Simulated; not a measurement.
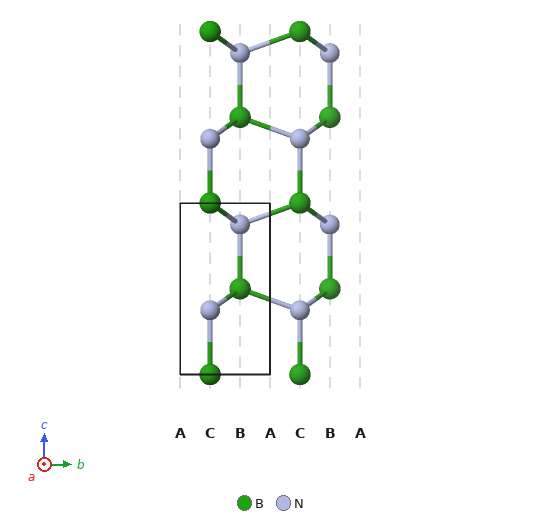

The picture looks along a close-packed row of the hexagonal mesh; c points upwards. The dashed lines mark the three columns A (0, 0), B (1/3, 2/3) and C (2/3, 1/3). The sequence starts with the first layer at or above the cell's origin.

BN. Coordinates: coordinates from a relaxation with DFT, LDA, plane waves, PAW.

Question: List the layers of one repeat.

Answer: B(C) – N(C) – B(B) – N(B) (four layers in 4.18 Å).

Question: How are the N layers alone stacked?

Answer: N layers alone: CB, the hexagonal close-packed type.

Question: Which positions between or in the N layers do the other atoms fill?

Answer: B: two tetrahedral sites, counted in one hexagonal cell.

Question: What short polytype symbol fits?

Answer: Polytype symbol 2H, the symbol of a tetrahedral polytype (number of double layers in the repeat and lattice).

The LDA relaxation behind this (4 atoms in its input) took 4.1 s on 2 threads (processor not recorded). The command was `dft run input.yaml --threads 2 --pin off --max-ram 2211MiB --backend cpu --events-out ev --progress --plain --runs-dir out`. The program was a development build.
